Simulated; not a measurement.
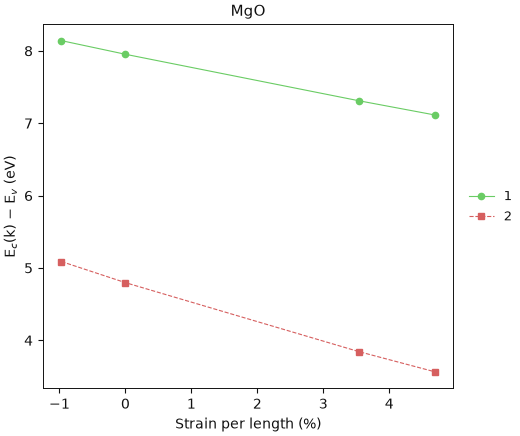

Lowest conduction level at each named k point, counted from the valence-band top at Γ. The names follow the standardised cell of this lattice; in reduced coordinates of the cell that was run, L is (0.5, 0.5, 0.5). The curves are numbered.

System: rocksalt MgO, space group Fm-3m (No. 225), 2 atoms in the primitive cell, relaxed with r2SCAN; unstrained, cubic a = 4.204 Å. All lengths are scaled by the strain listed; symmetry fixes the atoms. Points keep the names and reduced coordinates of the unstrained primitive cell. Level of theory: PBE, built-in PAW set, no spin polarisation, no spin-orbit coupling, 10×10×10 k mesh, 420 eV cutoff.

Question: Which curve belongs to which k point: L and Γ?

Answer: 1 is L; 2 is Γ. Γ falls by 1.52 eV and L falls by 1.03 eV.

Question: Which of these conduction levels is lowest, and does that change?

Answer: The lowest is the one at Γ, over the whole range, so among these points the gap stays direct.

LDA, GGA and most meta-GGA functionals understate gaps.

Timing: 4 timed runs behind this (PBE single point; inputs of 2 atoms) took 0.46 to 0.69 s of wall time each, on 4 threads of Arm Neoverse V1 or Intel Xeon at 2.7 GHz. The hosts were shared, and the program was a development build.
